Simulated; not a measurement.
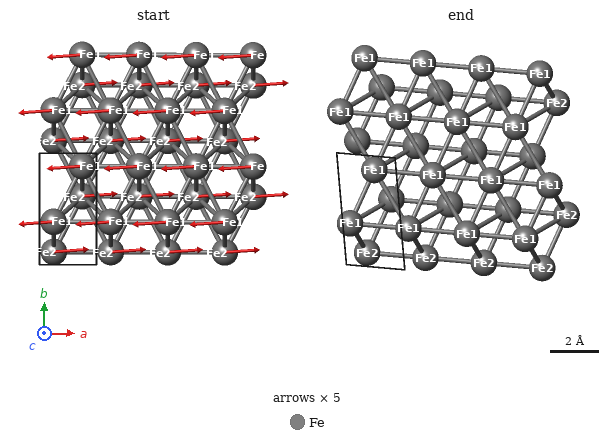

The structure of a crystal of Fe (built on the database_2 type) before (left) and after (right) a relaxation, at one scale. The red arrows give the displacements (the part carried along by the change of the cell is left out), 5 times their true length.

Style: ball-and-stick. Shown: the conventional cell (2 times the calculation's cell), repeated 4 × 2 × 1 with one cell outlined, along the c axis. Lengths and directions refer to the drawn axes.

Case: structure listed in a database for this formula (P-1, No. 2).

Theory: DFT r2SCAN, scalar-relativistic, plane waves, PAW. Set-up: plane-wave cutoff 500 eV; k-point mesh 26 × 24 × 14; occupations gaussian; smearing width 0.1 eV; collinear spin; cell and atoms relaxed; force threshold 0.01 eV/Å; at most 80 steps.

Question: Summarise the run.

Answer: The largest moves relative to the cell, 0.30 Å, are those of Fe1 and Fe2. Fe2 goes roughly along +a. The drawn cell changes as follows: a 2.415 → 2.482 Å (+2.8 %), b 4.717 → 4.756 Å (+0.8 %), c 4.273 → 4.053 Å (−5.2 %), γ 90.2° → 100.0°; the volume changes by −3.2 %. Some distances before and after: Fe1–Fe1 2.653 → 2.867 Å, Fe1–Fe2 2.682 → 2.482 Å, Fe1–Fe2 (another image) 2.683 → 2.866 Å, Fe1–Fe1 (another image) 2.647 → 2.484 Å. The space group (tolerance 0.01 Å) goes from P-1 (No. 2) to Im-3m (No. 229). Over 8 accepted moves (11 points after the start) the energy falls by 115 meV per atom. Largest force component: 0.018 eV/Å at the start, under 0.0001 eV/Å at the end. Pressure: −0.20 GPa at the start and −0.01 GPa at the end. The line search rejected the trial step at point 4 of the run, counted from 0. At 2 points the geometry stayed and the basis and grid were re-selected for the new cell (energy shift of 0.1 meV per atom at most each time). The run took of the order of 80 core-minutes on a shared host.
